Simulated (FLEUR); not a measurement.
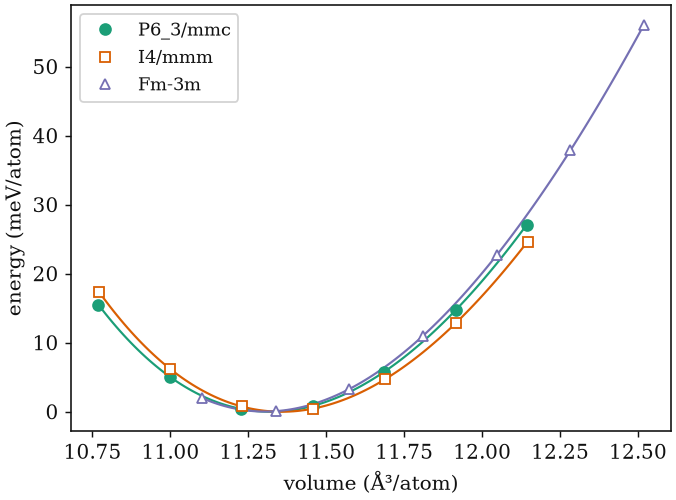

Caption: Energy against volume, with one curve for each structure, for Cu. Each energy curve has its own zero, so the curves don't rank the structures.

Settings that differ: P6_3/mmc: k mesh 12×12×4; I4/mmm: k mesh 13×13×13; Fm-3m: k mesh 13×13×13.

The fitted equilibrium volumes, smallest first, are Fm-3m 11.303, P6_3/mmc 11.320, I4/mmm 11.357 Å³/atom. The fitted bulk moduli, smallest first, are I4/mmm 165.2, P6_3/mmc 167.3, Fm-3m 168.9 GPa.

Method: all-electron LAPW DFT, no spin polarisation; energies at scaled volumes of the given cell, shape and fractions fixed, counted from the fit's minimum, third-order Birch-Murnaghan fit (FLEUR MaX-R8.1 (later development tree)). Level: PBEsol.

occupations Fermi–Dirac; smearing width 0.05 eV; potentials all electron.

Keep in mind: the atomic fractions, and in a volume scan the shape, are frozen while scaling, which makes layered, chain and framework solids too stiff.
